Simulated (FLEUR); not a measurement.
## Energy of TaRu along an even scaling of the cell

System: TaRu (2 atoms in the cell).
Method: Kohn-Sham DFT of a periodic cell, PBE, all-electron, no spin polarisation (FLEUR MaX-R8.1 (later development tree)).

The 7 runs differ only in the geometry, by an even scaling of the cell at fixed fractional positions. The structure derives from an entry of the Crystallography Open Database.

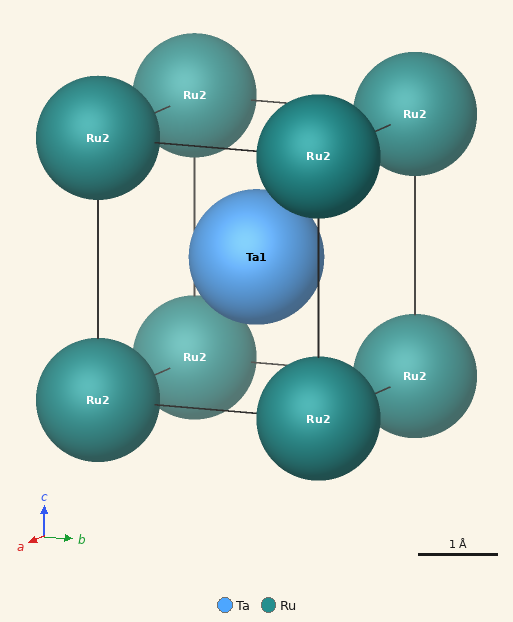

Figure 1. The structure of run 4 (spheres-only view of the cell of the calculation, seen slightly off an axis; atoms are numbered from 1 in the order of the input).

## Input of run 4
```
<?xml version="1.0" encoding="UTF-8" standalone="no"?>
<fleurInput fleurInputVersion="0.39">
   <comment>
      TaRu                                                                                                
   </comment>
   <calculationSetup>
      <cutoffs Kmax="3.8" Gmax="11.8" GmaxXC="11.8" numbands="0"/>
      <scfLoop itmax="60" minDistance="0.00001" maxIterBroyd="15" imix="Anderson" alpha="0.05" precondParam="0.0" spinf="2.0" sdNocoIR="T"/>
      <coreElectrons ctail="T" frcor="F" kcrel="0" coretail_lmax="0"/>
      <xcFunctional name="pbe" relativisticCorrections="F"/>
      <magnetism jspins="1"/>
      <soc l_soc="F" theta="0.0" phi="0.0" spav="F"/>
      <expertModes spex="0" secvar="F"/>
      <geometryOptimization l_f="T" forcealpha="1.0" forcemix="BFGS" epsdisp="0.0005" epsforce="0.0002"/>
      <ldaU l_linMix="F" mixParam="0.05" spinf="1.0"/>
   </calculationSetup>
   <cell>
      <bzIntegration valenceElectrons="43.0" mode="hist" fermiSmearingEnergy="0.00183747">
         <kPointListSelection listName="default-1"/>
         <!-- k-points included here -->
         <xi:include xmlns:xi="http://www.w3.org/2001/XInclude" href="kpts.xml"> </xi:include>
      </bzIntegration>
      <!-- symmetry operations included here -->
      <xi:include xmlns:xi="http://www.w3.org/2001/XInclude" href="sym.xml"> </xi:include>
      <bulkLattice scale="1.0">
         <bravaisMatrix>
            <row-1>    5.7693338584037992     0.0000000000000000     0.0000000000000000</row-1>
            <row-2>    0.0000000000000000     5.7693338584037992     0.0000000000000000</row-2>
            <row-3>    0.0000000000000000     0.0000000000000000     6.4042818362693996</row-3>
         </bravaisMatrix>
      </bulkLattice>
   </cell>
   <atomSpecies>
      <species name="Tantalum (Ta)" element="Ta" atomicNumber="73">
         <mtSphere radius="2.39" gridPoints="813" logIncrement="0.016"/>
         <atomicCutoffs lmax="10" lnonsphr="8"/>
         <electronConfig flipSpins="F">
            <coreConfig>(1s1/2) (2s1/2) (2p1/2) (2p3/2) (3s1/2) (3p1/2) (3p3/2) (4s1/2) (3d3/2) (3d5/2) (4p1/2) (4p3/2) (4d3/2) (4d5/2)</coreConfig>
            <valenceConfig>(5s1/2) (5p1/2) (5p3/2) (6s1/2) (4f5/2) (4f7/2) (5d3/2) (5d5/2)</valenceConfig>
            <stateOccupation state="(5d3/2)" spinUp="0.600000" spinDown="0.600000"/>
            <stateOccupation state="(5d5/2)" spinUp="0.900000" spinDown="0.900000"/>
         </electronConfig>
         <energyParameters s="6" p="6" d="5" f="4"/>
         <lo type="SCLO" l="0" n="5" eDeriv="0"/>
         <lo type="SCLO" l="1" n="5" eDeriv="0"/>
         <lo type="SCLO" l="2" n="5" eDeriv="2"/>
         <lo type="SCLO" l="3" n="4" eDeriv="2"/>
      </species>
      <species name="Ruthenium (Ru)" element="Ru" atomicNumber="44">
         <mtSphere radius="2.27" gridPoints="773" logIncrement="0.016"/>
         <atomicCutoffs lmax="9" lnonsphr="7"/>
         <electronConfig flipSpins="F">
            <coreConfig>(1s1/2) (2s1/2) (2p1/2) (2p3/2) (3s1/2) (3p1/2) (3p3/2) (3d3/2) (3d5/2)</coreConfig>
            <valenceConfig>(4s1/2) (4p1/2) (4p3/2) (5s1/2) (4d3/2) (4d5/2)</valenceConfig>
            <stateOccupation state="(5s1/2)" spinUp="0.500000" spinDown="0.500000"/>
            <stateOccupation state="(4d3/2)" spinUp="1.400000" spinDown="1.400000"/>
            <stateOccupation state="(4d5/2)" spinUp="2.100000" spinDown="2.100000"/>
         </electronConfig>
         <energyParameters s="5" p="5" d="4" f="4"/>
         <lo type="SCLO" l="0" n="4" eDeriv="0"/>
         <lo type="SCLO" l="1" n="4" eDeriv="0"/>
         <lo type="SCLO" l="1" n="4" eDeriv="1"/>
         <lo type="SCLO" l="2" n="4" eDeriv="2"/>
         <lo type="SCLO" l="3" n="4" eDeriv="2"/>
      </species>
   </atomSpecies>
   <atomGroups>
      <atomGroup species="Tantalum (Ta)">
         <relPos label="                   1">1.000/2.000 1.000/2.000 1.000/2.000</relPos>
         <force calculate="T" relaxXYZ="TTT"/>
      </atomGroup>
      <atomGroup species="Ruthenium (Ru)">
         <relPos label="                   2">.0000000000 .0000000000 .0000000000</relPos>
         <force calculate="T" relaxXYZ="TTT"/>
      </atomGroup>
   </atomGroups>
   <output dos="F" band="F" slice="F">
      <checks vchk="F" cdinf="F"/>
      <bandDOS minEnergy="-.5*Htr" maxEnergy="0.5*Htr" sigma="0.015" storeEVData="T"/>
      <vacuumDOS vacdos="F" integ="F" star="F" nstars="0" locx1="0.0" locy1="0.0" locx2="0.0" locy2="0.0" nstm="0" tworkf="0.0"/>
      <unfoldingBand unfoldBand="F" supercellX="1" supercellY="1" supercellZ="1"/>
      <plotting iplot="0" polar="F">
         <plot TwoD="T" vec1="  1.0  0.0  0.0" vec2="  0.0  1.0  0.0" vec3="  0.0  0.0  1.0" zero="  0.0  0.0  0.0" file="plot"/>
      </plotting>
      <chargeDensitySlicing numkpt="0" minEigenval="0.0" maxEigenval="0.0" nnne="0" pallst="F"/>
      <specialOutput eonly="F"/>
      <moessbauerParams electricFieldGradient="T" isomerShift="T" coreHyperfine="T" valenceHyperfine="T"/>
      <magneticCircularDichroism mcd="F" energyLo="-10.0" energyUp="0.0"/>
   </output>
  <!-- We include the file relax.xml here to enable relaxations (see documentation) -->
  <xi:include xmlns:xi="http://www.w3.org/2001/XInclude" href="relax.xml"> <xi:fallback/> </xi:include>
</fleurInput>
```

Command:
```bash
inpgen -f crystal.txt -profile fastHighL; fleur_MPI
```

Run 5 has the same physical settings and fractional positions; its lattice vectors (Å) are:
```
   3.073219    0.000000    0.000000
   0.000000    3.073219    0.000000
   0.000000    0.000000    3.411444
```

## Results, with one run withheld

```tsv
run	volume per atom (Å³)	free energy per atom, from the lowest run given (meV)
1	14.846	71.49
2	15.162	34.86
3	15.478	11.83
4	15.794	0.00
5	16.110	?
6	16.426	6.99
7	16.742	23.94
```

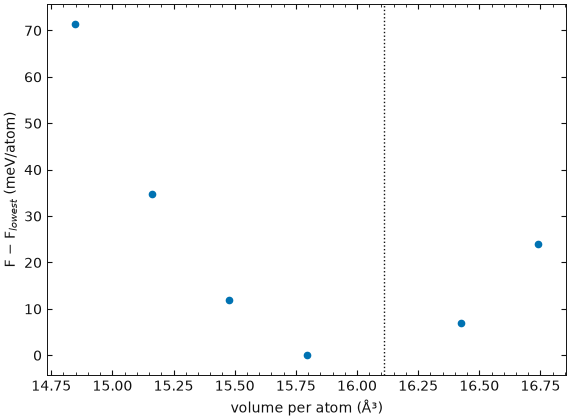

Figure 2. Free energy per atom of the runs given; the dotted line marks run 5.

What should run 5 give?

A cubic polynomial in V^(−2/3) (the Birch–Murnaghan form), fitted to the 6 runs given, misses them by at most 0.19 meV per atom. With x = V^(−2/3) − 0.15937 Å⁻², it reads F = 1.7968 + 4129.7 x + 1.1483e+06 x² + 1.1298e+06 x³ (meV per atom). At run 5 it gives −1.20 meV per atom, and the run itself gives −1.40. The fit has its minimum at 15.988 Å³ per atom, where V d²F/dV² gives 253 GPa. Cell shape and fractional positions are held, so this is the stiffness under even scaling; the relaxed bulk modulus wasn't computed.

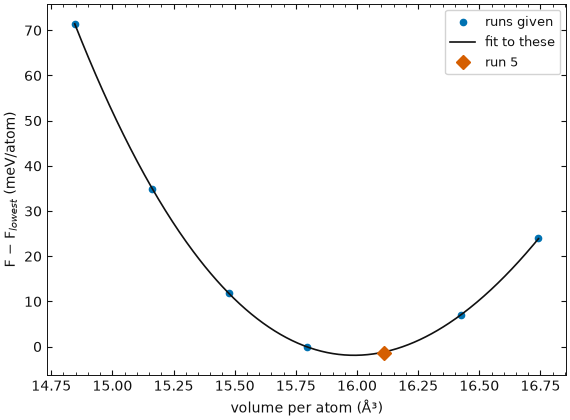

Figure 3. The fit and the withheld run.

## Output (run 5)
```
Welcome to FLEUR        (www.flapw.de)
      MaX-Release 8.1          (www.max-centre.eu)

 ========== k-point set info ==========
 Selected k-point list: default-1
 k-point list type: mesh
 9 x 9 x 8
 Number of k points: 75

 ------------Calculation Setup---------------------------
 Number of MPI-tasks      :            1
 Number of PE/node        :            1
 Number of OMP-threads    :            1
 Most efficient MPI parallelization for:
           1           3           5          15          25          75
 Additional eigenvalue parallelization possible
 Number of basis functions:          281
 Approximate size of matrices (H+S) per k-point:         0.001 GB
 --------------------------------------------------------

 Iteration:     1   Distance:      18.26058223 me/bohr^3

 Iteration:     2   Distance:      14.74367091 me/bohr^3

 Iteration:     3   Distance:       8.52264787 me/bohr^3

 Iteration:     4   Distance:       5.41684956 me/bohr^3

 Iteration:     5   Distance:       4.44448314 me/bohr^3

 Iteration:     6   Distance:       1.57921056 me/bohr^3

 Iteration:     7   Distance:       1.78471738 me/bohr^3

 Iteration:     8   Distance:       0.34530056 me/bohr^3

 Iteration:     9   Distance:       0.27609246 me/bohr^3

 Iteration:    10   Distance:       0.04296288 me/bohr^3

 Iteration:    11   Distance:       0.03447641 me/bohr^3

 Iteration:    12   Distance:       0.00729437 me/bohr^3

 Iteration:    13   Distance:       0.00372296 me/bohr^3

 Iteration:    14   Distance:       0.00191967 me/bohr^3

 Iteration:    15   Distance:       0.00024475 me/bohr^3

 Iteration:    16   Distance:       0.00021367 me/bohr^3

 Iteration:    17   Distance:       0.00016083 me/bohr^3

 Iteration:    18   Distance:       0.00008996 me/bohr^3

 Iteration:    19   Distance:       0.00002683 me/bohr^3

 Iteration:    20   Distance:       0.00000635 me/bohr^3

 ********************************************************************
 Run finished successfully
 Stop message:
   all done
 ********************************************************************
```

Notes: Spin–orbit coupling is left out, which matters for Ta.

Wall time of the runs with 2 atoms in the input: PBE equation of state (6 runs), 40 to 47 s each; PBE single point, 98 s. They ran on one thread of Arm Neoverse V2. The times give a sense of scale, and aren't a controlled comparison. The hosts were shared with other jobs, which can slow a run.
